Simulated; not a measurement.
SiC: single-point calculation (part 1 of 3)

SiC (slab, 24 atoms in the cell), computed with DFT, PBE, plane waves, PAW, no spin polarisation.

The structure derives from a Materials Project entry.

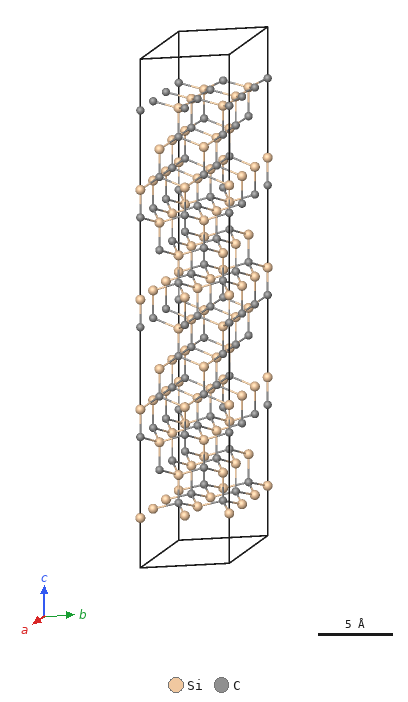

Fig. 1: The structure (ball-and-stick view of the 3 × 2 repeat of the cell, with the vacuum cut short, seen slightly off an axis). Near neighbours in the crystal (not all of them lie inside the picture): Si has 3 C at 1.86 Å; C has 4 Si at 1.86 to 2.00 Å; Si has 4 C at 1.82 to 2.00 Å; C has 3 Si at 1.82 Å.

Input file:
```yaml
crystal:
  lattice:
    - [3.0950015821, 0.0, 0.0]
    - [-1.547500791, 2.6803499948, 0.0]
    - [0.0, 0.0, 43.4694798848]
  atoms:
    - { symbol: Si, position: [0.0, 0.0, 0.1746683178] }
    - { symbol: C, position: [0.3333333333, 0.6666666667, 0.18650282] }
    - { symbol: Si, position: [0.3333333333, 0.6666666667, 0.2309489317] }
    - { symbol: C, position: [0.6666666667, 0.3333333333, 0.2451706741] }
    - { symbol: Si, position: [0.6666666667, 0.3333333333, 0.2890984454] }
    - { symbol: C, position: [0.0, 0.0, 0.3034137248] }
    - { symbol: Si, position: [0.0, 0.0, 0.3473545132] }
    - { symbol: C, position: [0.6666666667, 0.3333333333, 0.3618241428] }
    - { symbol: Si, position: [0.6666666667, 0.3333333333, 0.405634522] }
    - { symbol: C, position: [0.3333333333, 0.6666666667, 0.4199987647] }
    - { symbol: Si, position: [0.3333333333, 0.6666666667, 0.4638009122] }
    - { symbol: C, position: [0.0, 0.0, 0.4781183495] }
    - { symbol: Si, position: [0.0, 0.0, 0.5220362232] }
    - { symbol: C, position: [0.3333333333, 0.6666666667, 0.5365055536] }
    - { symbol: Si, position: [0.3333333333, 0.6666666667, 0.5803075079] }
    - { symbol: C, position: [0.6666666667, 0.3333333333, 0.5946748585] }
    - { symbol: Si, position: [0.6666666667, 0.3333333333, 0.6384785556] }
    - { symbol: C, position: [0.0, 0.0, 0.6527888459] }
    - { symbol: Si, position: [0.0, 0.0, 0.6967400879] }
    - { symbol: C, position: [0.6666666667, 0.3333333333, 0.7111291833] }
    - { symbol: Si, position: [0.6666666667, 0.3333333333, 0.7552233381] }
    - { symbol: C, position: [0.3333333333, 0.6666666667, 0.768795769] }
    - { symbol: Si, position: [0.3333333333, 0.6666666667, 0.8148149159] }
    - { symbol: C, position: [0.0, 0.0, 0.8231139566] }
basis:
  ecutwfc: 420
kpoints:
  mp_grid: { grid: [9, 9, 1] }
hamiltonian:
  xc: pbe
scf:
  occupations: { method: gaussian, width: 0.05 }
  mixing: { preconditioner: kerker }
output:
  forces: true
  eigenvalues: true
efield:
  axis: 3
  dipole_correction: true
  ramp_width: 0.04
```

Command:
```bash
dft run input.yaml --threads 4 --pin off --max-ram 8192MiB --backend cpu --events-out ev --progress --plain --runs-dir out
```

The program's output:
```
Engine: dft, x86_64-unknown-linux-gnu
Pseudopotentials: kind: paw
Pseudopotential: Si, paw, valence charge 4, recommended cutoff 420 eV (normal), Si.paw
Pseudopotential: C, paw, valence charge 4, recommended cutoff 420 eV (normal), C.paw
Functional definition: PBE
  parameter kappa = 0.804
  parameter beta = 0.06672455060314922
  exchange = pbe_x(kappa = kappa, mu = beta*pi^2/3)
  correlation = pbe_c(beta = beta)
Crystal: 24 atoms, lattice volume = 360.609 Å³
Basis set: ecut = 420 eV, 6997 PW (Γ), exchange–correlation on 48×48×600 points (8 copies of the dense FFT grid, shifted against one another)
Bands: 72, of which v1, the nominal top of the filled ones, is band 48 counted from 1 (47 counted from 0)
Symmetry: 6 space group operations
Space group: P3m1 (ITA 156), of the structure as read, at distance tolerance 7.1e-5 Å
k-points: 12 of 81 (time reversal used)
Non-local potential: Si, projectors of the file, l = 0: 2, l = 1: 2, l = 2: 2
Non-local potential: C, projectors of the file, l = 0: 2, l = 1: 2, l = 2: 1
PAW form: soft (Blöchl's): semilocal exchange-correlation on the pseudo side does not see the compensation charge
PAW one-centre angular grid: Si, 110 points (default); XC on 64 Gauss nodes
PAW one-centre angular grid: C, 110 points (default); XC on 64 Gauss nodes
Initial density: superposition of atomic densities (neutral atoms: chi_scale 0, normalization atom), corrected by the library's trained network
Initial wavefunctions: pseudopotential atomic-orbital guess
Functional: x = pbe(κ = 0.804, μ = 0.2195149727645171), c = pbe(β = 0.06672455060314922)
```

Run time: the run behind this (24 atoms in its input) took 17 s (wall time) on 4 threads of Intel Xeon 6975P-C (Granite Rapids), with a peak memory of 0.97 GiB. The host was shared, so the time is rough. The program was a development build.
